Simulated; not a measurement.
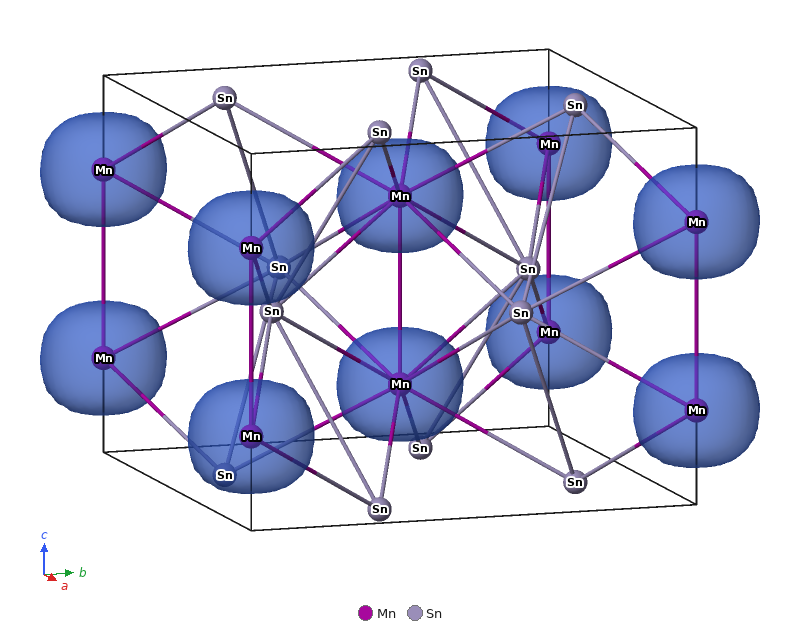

Figure 1: MnSn2. Isosurfaces of the spin density (up minus down) at +0.2 (blue) and −0.2 e/Å³ (red), seen slightly off an axis. Sticks mark near contacts.

Space group I4/mcm; not relaxed (largest force 0.3 eV/Å); spin-polarised.

Level of theory: DFT r2SCAN, scalar-relativistic, plane waves, PAW.

The density is the valence pseudo-density of a PAW calculation; it isn't the true density close to the nuclei.

```yaml
crystal:
  lattice:
    - [6.64600, 0.00000, 0.00000]
    - [0.00000, 6.64600, 0.00000]
    - [0.00000, 0.00000, 5.42500]
  atoms:
    - { symbol: Mn, position: [0.00000, 0.00000, 0.25000] }
    - { symbol: Mn, position: [0.50000, 0.50000, 0.75000] }
    - { symbol: Mn, position: [0.00000, 0.00000, 0.75000] }
    - { symbol: Mn, position: [0.50000, 0.50000, 0.25000] }
    - { symbol: Sn, position: [0.15900, 0.65900, 0.00000] }
    - { symbol: Sn, position: [0.65900, 0.15900, 0.50000] }
    - { symbol: Sn, position: [0.34100, 0.15900, 0.00000] }
    - { symbol: Sn, position: [0.84100, 0.65900, 0.50000] }
    - { symbol: Sn, position: [0.84100, 0.34100, 0.00000] }
    - { symbol: Sn, position: [0.34100, 0.84100, 0.50000] }
    - { symbol: Sn, position: [0.15900, 0.34100, 0.50000] }
    - { symbol: Sn, position: [0.65900, 0.84100, 0.00000] }
```

> Which atoms carry the moments, and with what signs?

The largest spin moments sit on Mn: +3.2 μB (×4) in one cell of 12 atoms, with smaller moments on other sites: Sn (up to −0.12 μB): parallel moments (a ferromagnetic arrangement) in this solution. The cell of the calculation (6 atoms) carries 5.5 μB of net spin moment. Only one sign reaches the isovalue.

A run of the r2SCAN single point behind this (6 atoms in its input) needed 3.8 min (wall time) on one thread of Arm Neoverse V1, with a peak memory of 1.1 GiB. Launch command: `dft run input.yaml --threads 1 --pin off --max-ram 2560MiB --backend cpu --events-out ev --progress --plain --runs-dir out`. The host was shared, so the time is rough. The program was a development build.
